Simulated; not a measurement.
System: CsCl-type RuAl, space group Pm-3m, 2 atoms in the cell.

```cif
data_structure
_symmetry_space_group_name_H-M 'P 1'
_symmetry_Int_Tables_number 1
_cell_length_a 2.9916
_cell_length_b 2.9916
_cell_length_c 2.9916
_cell_angle_alpha 90.000
_cell_angle_beta 90.000
_cell_angle_gamma 90.000
_cell_volume 26.77
loop_
_atom_site_label
_atom_site_type_symbol
_atom_site_fract_x
_atom_site_fract_y
_atom_site_fract_z
_atom_site_occupancy
Ru1 Ru 0.50000 0.50000 0.50000 1
Al1 Al 0.00000 0.00000 0.00000 1
```

Computed with an electronic-structure code: PBEsol, built-in PAW, spin-orbit coupling, no magnetisation, 7×7×7 k mesh, 420 eV cutoff, Fermi-Dirac smearing of 0.05 eV.

Predict the main features of the band structure. The path is Γ–X–M–Γ–R–X|M–R.

A metal: 6 spinor bands cross the Fermi level along this path (the two partners of a degenerate pair count as two). Bands cross the Fermi level on every line of the path. At Γ the nearest levels lie 3.63 eV below and 0.09 eV above the Fermi level.

The PAW data sets were made with another functional. The k mesh is thin for a metal, so its Fermi level is uncertain. The cell is at −3 GPa in this functional.

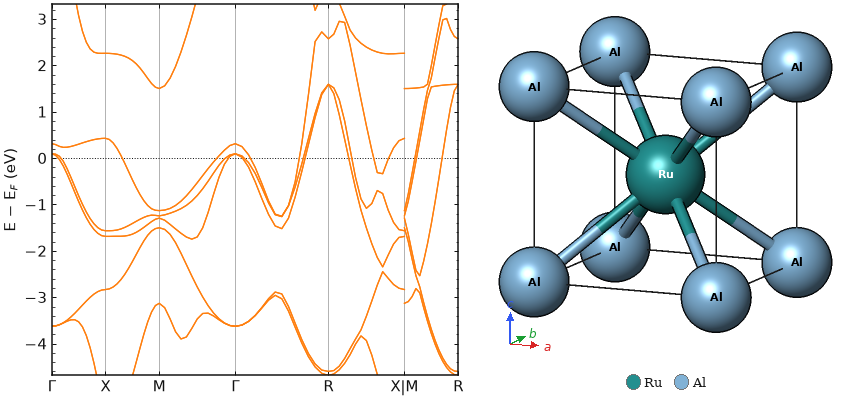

Band structure, beside the structure. Energies are counted from the Fermi level.

A run of the PBEsol band structure with spin-orbit coupling behind this (2 atoms in its input) took 6.9 s on 2 threads of Arm Neoverse V1, with a peak memory of 0.34 GiB. Launch command: `dft run input.yaml --threads 2 --pin off --max-ram 5632MiB --backend cpu --events-out ev --progress --plain --runs-dir out`. The host was shared, and the program was a development build.
